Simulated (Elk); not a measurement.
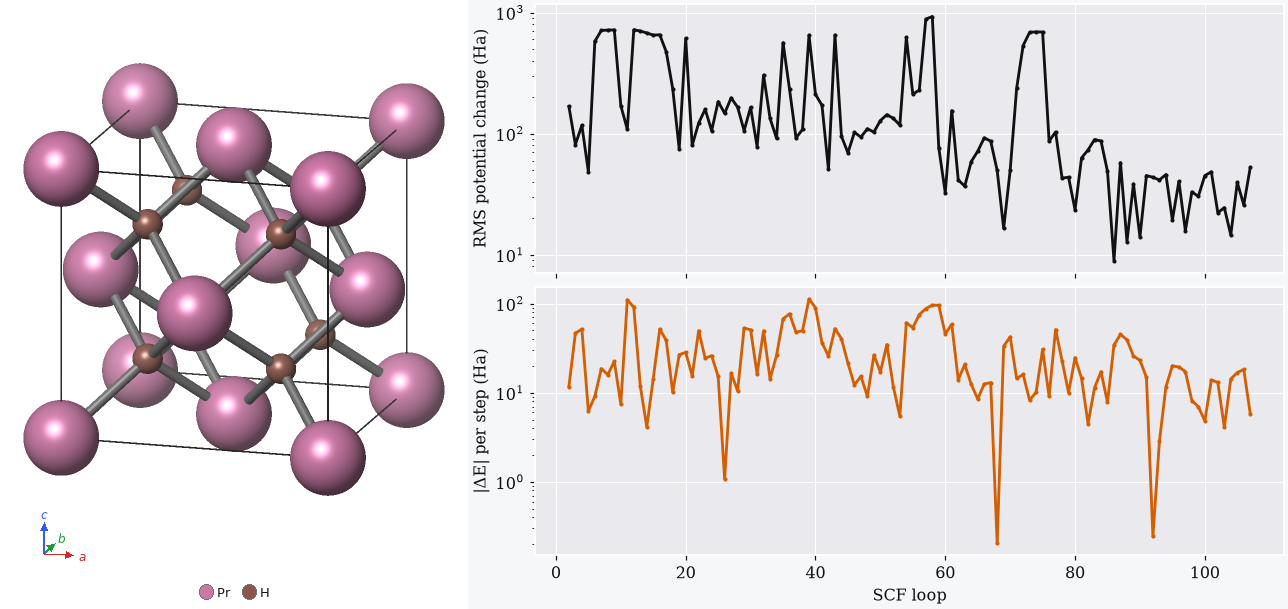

Beside the plot: the structure in its conventional cell.

The plot shows the SCF loops of a calculation: RMS potential change, step-to-step change of the total energy. The target for the potential change is 10⁻⁶ Ha, and the program also tests an averaged energy change.

Program: Elk.

```
tasks
  0
  110
  115
  15
  21

xctype
  20

rgkmax
  8.0

gmaxvr
  16.0

lmaxapw
  10

lmaxo
  7

lmaxi
  3

nrmtscf
  2.0

nempty
  10

epspot
  1e-06

epsengy
  1e-05

maxscl
  120

hmaxvr
  6.0

lradstp
  4

swidth
  0.001

reducebf
  0.5

spinpol
  .true.

cmagz
  .true.

tforce
  .true.

spinorb
  .true.

sppath
  './'

avec
  0.00000000000 5.18824307516 5.18824307516
  5.18824307516 0.00000000000 5.18824307516
  5.18824307516 5.18824307516 0.00000000000

atoms
  2
  'Pr.in'
  1
  0.000000000000 0.000000000000 0.000000000000   0.000 0.000 -0.500
  'H.in'
  2
  0.250000000000 0.250000000000 0.250000000000   0.000 0.000 0.000
  0.750000000000 0.750000000000 0.750000000000   0.000 0.000 0.000

ngridk
  9 9 9

plot1d
  8 30
  0.0000000000 0.0000000000 0.0000000000
  0.5000000000 0.0000000000 0.5000000000
  0.6250000000 0.2500000000 0.6250000000
  0.3750000000 0.3750000000 0.7500000000
  0.0000000000 0.0000000000 0.0000000000
  0.5000000000 0.5000000000 0.5000000000
  0.5000000000 0.2500000000 0.7500000000
  0.5000000000 0.0000000000 0.5000000000
```

Run as:
```bash
OMP_NUM_THREADS=1 elk
```

Question: Did the calculation converge?

Answer: It did not finish: the time limit cut it off after 107 loops. After 7 sharp jumps up on the way, the potential change stalls around 40 from about step 78 on.

Run time: the Elk run behind this (3 atoms in its input) was stopped at its time limit after 40 min of wall time on one thread of Intel Xeon Platinum 8375C (Ice Lake). The host was shared with other jobs.
